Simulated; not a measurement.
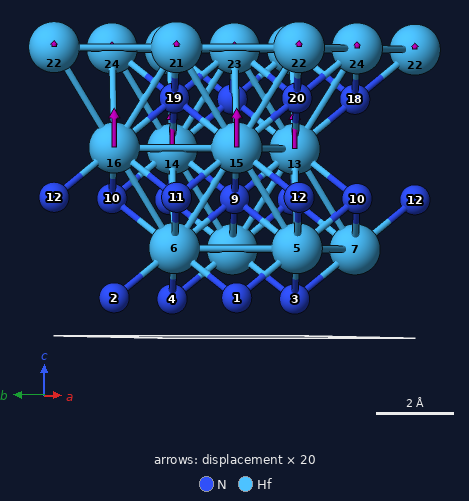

This is a constrained relaxation of a slab of composition HfN (cut from the Fm-3m phase). The starting structure is drawn; purple arrows show the displacements, magnified 20 times.

Style: ball-and-stick. Shown: the cell of the calculation, outlined in the plane, without the vacuum, from a free direction.

Case: clean slab, lower planes held. The slab is the (1 1 1) face of HfN. 12 atoms are held fixed.

Level of theory: DFT PBE+D3(BJ), scalar-relativistic, plane waves, PAW.

Input file:
```yaml
crystal:
  lattice:
    - [6.3878118675, 0.0, 0.0]
    - [-3.1939059338, 5.5320073519, 0.0]
    - [0.0, 0.0, 22.5195331868]
  atoms:
    - { symbol: "N", position: [0.1666666667, 0.3333333333, 0.3552471507] }
    - { symbol: "N", position: [0.1666666667, 0.8333333333, 0.3552471507] }
    - { symbol: "N", position: [0.6666666667, 0.3333333333, 0.3552471507] }
    - { symbol: "N", position: [0.6666666667, 0.8333333333, 0.3552471507] }
    - { symbol: Hf, position: [0.3333333333, 0.1666666667, 0.4131482904] }
    - { symbol: Hf, position: [0.3333333333, 0.6666666667, 0.4131482904] }
    - { symbol: Hf, position: [0.8333333333, 0.1666666667, 0.4131482904] }
    - { symbol: Hf, position: [0.8333333333, 0.6666666667, 0.4131482904] }
    - { symbol: "N", position: [0.5, 0.5, 0.4710494301] }
    - { symbol: "N", position: [0.5, 0.0, 0.4710494301] }
    - { symbol: "N", position: [0.0, 0.5, 0.4710494301] }
    - { symbol: "N", position: [0.0, 0.0, 0.4710494301] }
    - { symbol: Hf, position: [0.6666666667, 0.3333333333, 0.5289505699] }
    - { symbol: Hf, position: [0.6666666667, 0.8333333333, 0.5289505699] }
    - { symbol: Hf, position: [0.1666666667, 0.3333333333, 0.5289505699] }
    - { symbol: Hf, position: [0.1666666667, 0.8333333333, 0.5289505699] }
    - { symbol: "N", position: [0.8333333333, 0.6666666667, 0.5868517096] }
    - { symbol: "N", position: [0.8333333333, 0.1666666667, 0.5868517096] }
    - { symbol: "N", position: [0.3333333333, 0.6666666667, 0.5868517096] }
    - { symbol: "N", position: [0.3333333333, 0.1666666667, 0.5868517096] }
    - { symbol: Hf, position: [0.0, 0.5, 0.6447528493] }
    - { symbol: Hf, position: [0.0, 0.0, 0.6447528493] }
    - { symbol: Hf, position: [0.5, 0.5, 0.6447528493] }
    - { symbol: Hf, position: [0.5, 0.0, 0.6447528493] }
basis:
  ecutwfc: 420
kpoints:
  mp_grid: { grid: [4, 4, 1] }
hamiltonian:
  xc: pbe
  dispersion: d3bj
scf:
  occupations: { method: gaussian, width: 0.1 }
output:
  forces: true
  eigenvalues: true
relax:
  adjacent_minimum: "off"
  f_tol: 0.03
  max_steps: 70
  constraints: [{ sites: [0, 1, 2, 3, 4, 5, 6, 7, 8, 9, 10, 11] }]
efield:
  axis: 3
  dipole_correction: true
  ramp_width: 0.04
```

Run as
```bash
dft run input.yaml --threads 4 --pin off --max-ram 10240MiB --backend cpu --events-out ev --progress --plain --runs-dir out
```

**Describe the change and its energy.**

Over 4 geometry steps the energy falls by 0.106 eV per cell of the calculation. The largest force component left free by the constraints goes from 1 to 0.0009 eV/Å. The largest moves, 0.052 Å, are those of Hf13, Hf14, Hf15 and Hf16. Hf14 goes along the normal (+c). Largest moves by element: Hf 0.052 Å, N 0.001 Å. The lattice vectors keep their values. Some distances before and after: Hf5–Hf13 3.194 → 3.237 Å, Hf13–Hf21 3.194 → 3.159 Å, N10–Hf13 2.258 → 2.289 Å, Hf13–N17 2.258 → 2.229 Å.

Time and hardware: a run of the PBE+D3(BJ) relaxation behind this (24 atoms in its input) took 53 s of wall time on 4 threads of Intel Xeon 6975P-C (Granite Rapids), with a peak memory of 2.8 GiB. The host was shared with other jobs. The program was a development build.
